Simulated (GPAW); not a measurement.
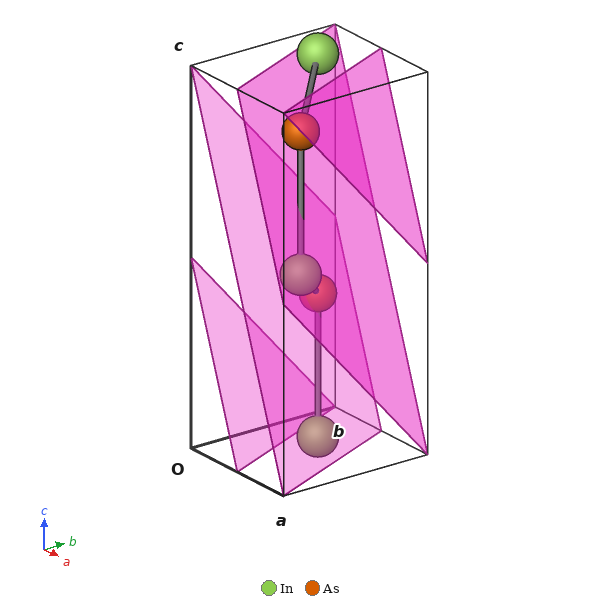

For InAs, a cell listed in the Materials Project, as set up for an electronic-structure calculation: every member of one family of equally spaced planes, hx + ky + lz = a whole number, that cuts the unit cell is shaded (one member passes through the origin O, touching the cell only at an edge or corner). Symmetry computed with spglib at a tolerance of 0.002 Å; standard conventional cell.

a = 4.311 Å, b = 4.311 Å, c = 7.089 Å, α = 90.00°, β = 90.00°, γ = 120.00°.

**Which (hkl) family is drawn?**

(2 1 2), in four indices (2 1 −3 2); the opposite sign names the same planes. The member next to the origin meets the axes a at 1/2, b at 1, c at 1/2.

**What is the spacing?**

d = 1.311 Å.

**Which atoms of the cell lie in these planes (within 0.03 Å)?**

No atom.

**The space group is P6_3mc, No. 186. How many reflections hkl are equivalent to this one (itself included), and does it occur?**

24 reflections are equivalent in the Laue class 6/mmm. The space group allows the reflection.

Time and hardware: the PBE single point behind this (4 atoms in its input) took 58 s of wall time on one thread of Arm Neoverse V1. The host was shared with other jobs, which can slow a run.
